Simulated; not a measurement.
# From As to P

System: As (Cmce, 4 atoms in the cell).
Method of run 1: DFT PBE, scalar-relativistic, plane waves, PAW, no spin polarisation.
System of run 2: P (Cmce, 4 atoms in the cell).

On run 1: The structure was made by swapping elements on the sites of another compound; it need not be a known phase. On run 2: The structure derives from an entry of the Crystallography Open Database. Text and figures count atoms from 1; the logs count them from 0 in places.

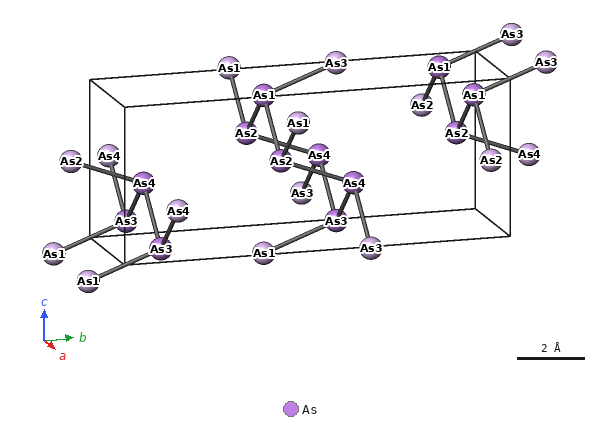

Fig. 1: The input geometry (ball-and-stick view of the cell 2 times as large as that of the calculation, set on its symmetry axes, seen slightly off an axis; neighbours outside the cell are drawn fainter; atoms are numbered from 1 in the order of the input). An atom can appear more than once, as a periodic image. Near neighbours in the periodic cell (some may lie outside the picture): As has 3 As at 2.39 to 2.43 Å.

Input file, run 1:
```yaml
crystal:
  lattice:
    - [1.7745391579, -6.0494959047, 0.0]
    - [1.7745391579, 6.0494959047, 0.0]
    - [0.0, 0.0, 4.8863381255]
  atoms:
    - { symbol: As, position: [0.0940707785, 0.9059292215, 0.9137202409] }
    - { symbol: As, position: [0.5940707785, 0.4059292215, 0.5862797591] }
    - { symbol: As, position: [0.9059292215, 0.0940707785, 0.0862797591] }
    - { symbol: As, position: [0.4059292215, 0.5940707785, 0.4137202409] }
basis:
  ecutwfc: 420
kpoints:
  mp_grid: { grid: [6, 6, 4] }
hamiltonian:
  xc: pbe
scf:
  occupations: { method: gaussian, width: 0.1 }
output:
  forces: true
  stress: true
  eigenvalues: true
```

Command:
```bash
dft run input.yaml --threads 1 --pin off --max-ram 2560MiB --backend cpu --events-out ev --progress --plain --runs-dir out
```

Hardware: 1 thread of Intel Xeon @ 2.50GHz (Skylake/Cascade Lake), 189 GiB of memory available, shared host.

Output, shortened to warnings, some set-up lines, iterations and results (run 1):
```
Basis set: ecut = 420 eV, 2053 PW (Γ), exchange–correlation on 90×90×72 points (8 copies of the dense FFT grid, shifted against one another)
Symmetry: 8 space group operations
k-points: 39 of 144
Initial density: superposition of atomic densities (neutral atoms: chi_scale 0, normalization atom), corrected by the library's trained network
[...]
SCF iter   1: F=—  HF=-19424.193529 eV  |F-HF|=—  |Δ(HF+E_count)|=         —  Δρ=1.50e-3  dr2=2.02e-3  ethr=1.77e-3  ⟨swp⟩=5.6  Hψ=5326  notcnv=0
SCF iter   2: F=—  HF=-19424.193125 eV  |F-HF|=—  |Δ(HF+E_count)|=   4.04e-4  Δρ=8.40e-4  dr2=4.40e-4  ethr=3.37e-6  ⟨swp⟩=2.0  Hψ=2886  notcnv=0
SCF iter   3: F=—  HF=-19424.193304 eV  |F-HF|=—  |Δ(HF+E_count)|=   1.79e-4  Δρ=3.60e-4  dr2=8.06e-5  ethr=7.34e-7  ⟨swp⟩=2.0  Hψ=2507  notcnv=0
SCF iter   4: F=—  HF=-19424.193388 eV  |F-HF|=—  |Δ(HF+E_count)|=   8.40e-5  Δρ=8.47e-5  dr2=6.87e-6  ethr=1.34e-7  ⟨swp⟩=2.0  Hψ=1728  notcnv=0
SCF iter   5: F=—  HF=-19424.193396 eV  |F-HF|=—  |Δ(HF+E_count)|=   7.76e-6  Δρ=1.90e-5  dr2=4.45e-7  ethr=1.15e-8  ⟨swp⟩=2.0  Hψ=2508  notcnv=0
SCF iter   6: F=-19424.193396 eV  HF=-19424.193396 eV  |F-HF|=2.61e-8  |Δ(HF+E_count)|=   7.21e-7  Δρ=3.61e-6  dr2=1.79e-8  ethr=1.67e-10  ⟨swp⟩=6.6  Hψ=5948  notcnv=0
SCF 1 converged in 6 iterations: F = -19424.193396 eV  dr2 = 1.79e-8
SCF converged after 6 iterations
Free energy (F): -19424.193396 eV
Harris-Foulkes:  -19424.193396 eV  (|F-HF|=2.61e-8)
Internal energy: -19424.193224 eV  (E = F + TS)
E sigma→0 (E₀):  -19424.193310 eV
Entropy (-TS):   -0.000172 eV (-0.043 meV/atom)
Fermi energy:    8.041556 eV
--- Per-component energies (eV) ---
  E_band       = -1095.669112
  E_kinetic    = 413.415838
  E_local      = -8529.271058  (includes V_loc(G=0)·N_el)
  E_nonlocal   = -2682.163098
  E_hartree    = 4544.585662
  E_xc         = -317.689031
  E_vxc        = -317.752976  (∫ρ·V_xc dr)
  E_paw        = -7339.112084  (= ΣΔE_a)
  E_vpaw       = 930.928605  (= ΣTr[D̂ρ^β])
  E_aug_tail   = 0.000032  (compensation charges beyond the density's cutoff)
  E_ewald      = -5513.959485
  E_smearing   = -0.000172  (= −TS)
  E_closure    = -0.000000  (closes the sum)
  Σ components = -19424.193396   (vs F -19424.193396, Δ=0.00e0)
--- Forces (eV/Å), atoms counted from 1 ---
  atom   1  As     0.00000000    -0.71796114     1.09026437
  atom   2  As     0.00000000    -0.71796114    -1.09026437
  atom   3  As    -0.00000000     0.71796114    -1.09026437
  atom   4  As    -0.00000000     0.71796114     1.09026437
  max |Σ_I F_I| component: 1.11e-16 eV/Å
--- Stress (GPa, compression-positive) ---
        7.093100      -0.000000       0.000000
       -0.000000       4.595662       0.000000
        0.000000       0.000000       6.455593
  P = ⅓ Tr σ = 6.0481 GPa (60.481 kbar)
```

The input of run 2 differs as follows (lines with − go, lines with + come):
```diff
-    - [1.7745391579, -6.0494959047, 0.0]
-    - [1.7745391579, 6.0494959047, 0.0]
-    - [0.0, 0.0, 4.8863381255]
+    - [1.655, -5.25, 0.0]
+    - [1.655, 5.25, 0.0]
+    - [0.0, 0.0, 4.38]
-    - { symbol: As, position: [0.0940707785, 0.9059292215, 0.9137202409] }
-    - { symbol: As, position: [0.5940707785, 0.4059292215, 0.5862797591] }
-    - { symbol: As, position: [0.9059292215, 0.0940707785, 0.0862797591] }
-    - { symbol: As, position: [0.4059292215, 0.5940707785, 0.4137202409] }
+    - { symbol: P, position: [0.098, 0.902, 0.91] }
+    - { symbol: P, position: [0.598, 0.402, 0.59] }
+    - { symbol: P, position: [0.902, 0.098, 0.09] }
+    - { symbol: P, position: [0.402, 0.598, 0.41] }
```

What does this change do to the results?

The total energies belong to different systems, so their difference says nothing on which is more stable or more accurate. The gap on the mesh goes from 0.25 to 0.13 eV. The pressure goes from 6.05 to 6.28 GPa. The largest force goes from 1.305 to 0.987 eV/Å. The volume per atom goes from 26.23 to 19.03 Å³. The number of SCF iterations is the same. The plane waves at Γ go from 2053 to 1495. On the same kind of shared host run 2 took about 0.45 times as long.

Output, shortened to warnings, some set-up lines, iterations and results (run 2):
```
Basis set: ecut = 420 eV, 1495 PW (Γ), exchange–correlation on 80×80×60 points (8 copies of the dense FFT grid, shifted against one another)
Symmetry: 8 space group operations
k-points: 39 of 144
Initial density: superposition of atomic densities (neutral atoms: chi_scale 0, normalization atom), corrected by the library's trained network
[...]
SCF iter   1: F=—  HF=-3022.524190 eV  |F-HF|=—  |Δ(HF+E_count)|=         —  Δρ=2.11e-3  dr2=2.44e-3  ethr=1.77e-3  ⟨swp⟩=7.3  Hψ=4033  notcnv=0
SCF iter   2: F=—  HF=-3022.523083 eV  |F-HF|=—  |Δ(HF+E_count)|=   1.11e-3  Δρ=9.48e-4  dr2=3.81e-4  ethr=1.22e-5  ⟨swp⟩=3.0  Hψ=1368  notcnv=0
SCF iter   3: F=—  HF=-3022.523096 eV  |F-HF|=—  |Δ(HF+E_count)|=   1.29e-5  Δρ=3.72e-4  dr2=5.13e-5  ethr=1.91e-6  ⟨swp⟩=2.9  Hψ=952  notcnv=0
SCF iter   4: F=—  HF=-3022.523125 eV  |F-HF|=—  |Δ(HF+E_count)|=   2.88e-5  Δρ=8.05e-5  dr2=1.08e-5  ethr=2.56e-7  ⟨swp⟩=2.7  Hψ=1133  notcnv=0
SCF iter   5: F=—  HF=-3022.523123 eV  |F-HF|=—  |Δ(HF+E_count)|=   1.53e-6  Δρ=3.36e-5  dr2=1.01e-6  ethr=5.38e-8  ⟨swp⟩=2.1  Hψ=835  notcnv=0
SCF iter   6: F=-3022.523123 eV  HF=-3022.523123 eV  |F-HF|=3.57e-8  |Δ(HF+E_count)|=   1.26e-8  Δρ=6.03e-6  dr2=5.87e-8  ethr=5.00e-10  ⟨swp⟩=6.2  Hψ=3541  notcnv=0
SCF 1 converged in 6 iterations: F = -3022.523123 eV  dr2 = 5.87e-8
SCF converged after 6 iterations
Free energy (F): -3022.523123 eV
Harris-Foulkes:  -3022.523123 eV  (|F-HF|=3.57e-8)
Internal energy: -3022.522573 eV  (E = F + TS)
E sigma→0 (E₀):  -3022.522848 eV
Entropy (-TS):   -0.000551 eV (-0.138 meV/atom)
Fermi energy:    7.823353 eV
--- Per-component energies (eV) ---
  E_band       = 13.551530
  E_kinetic    = 284.730318
  E_local      = -306.631815  (includes V_loc(G=0)·N_el)
  E_nonlocal   = 136.210272
  E_hartree    = 86.872205
  E_xc         = -246.885506
  E_vxc        = -244.243641  (∫ρ·V_xc dr)
  E_paw        = -2277.516335  (= ΣΔE_a)
  E_vpaw       = -30.255294  (= ΣTr[D̂ρ^β])
  E_aug_tail   = 0.000012  (compensation charges beyond the density's cutoff)
  E_ewald      = -699.301725
  E_smearing   = -0.000551  (= −TS)
  E_closure    = 0.000000  (closes the sum)
  Σ components = -3022.523123   (vs F -3022.523123, Δ=0.00e0)
--- Forces (eV/Å), atoms counted from 1 ---
  atom   1  P      0.00000000    -0.51471622     0.84157579
  atom   2  P      0.00000000    -0.51471622    -0.84157579
  atom   3  P     -0.00000000     0.51471622    -0.84157579
  atom   4  P     -0.00000000     0.51471622     0.84157579
  max |Σ_I F_I| component: 1.11e-16 eV/Å
--- Stress (GPa, compression-positive) ---
        5.275122       0.000000       0.000000
        0.000000       6.040002       0.000000
        0.000000       0.000000       7.520635
  P = ⅓ Tr σ = 6.2786 GPa (62.786 kbar)
```

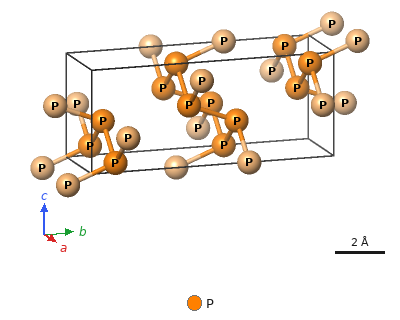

Fig. 2: The input structure of run 2 (ball-and-stick view of the cell 2 times as large as that of the calculation, set on its symmetry axes, seen slightly off an axis; neighbours outside the cell are drawn fainter). An atom can appear more than once, as a periodic image.

The two runs side by side:

| quantity | run 1 | run 2 |
| --- | --- | --- |
| outcome | converged | converged |
| free energy per atom (eV) | −4856.0483 | −755.6308 |
| gap on the mesh (eV) | 0.25 | 0.13 |
| pressure (GPa) | 6.05 | 6.28 |
| volume per atom (Å³) | 26.23 | 19.03 |
| largest force (eV/Å) | 1.305 | 0.987 |
| SCF iterations | 6 | 6 |
| irreducible k-points | 39 | 39 |
| plane waves at Γ | 2053 | 1495 |
| wall time (shared host) | 12 s | 5.3 s |

For run 1: The cell is under a pressure of 6.0 GPa at this level, so it is not at its volume of zero pressure. For run 2: The cell is under a pressure of 6.3 GPa at this level, so it is not at its volume of zero pressure.
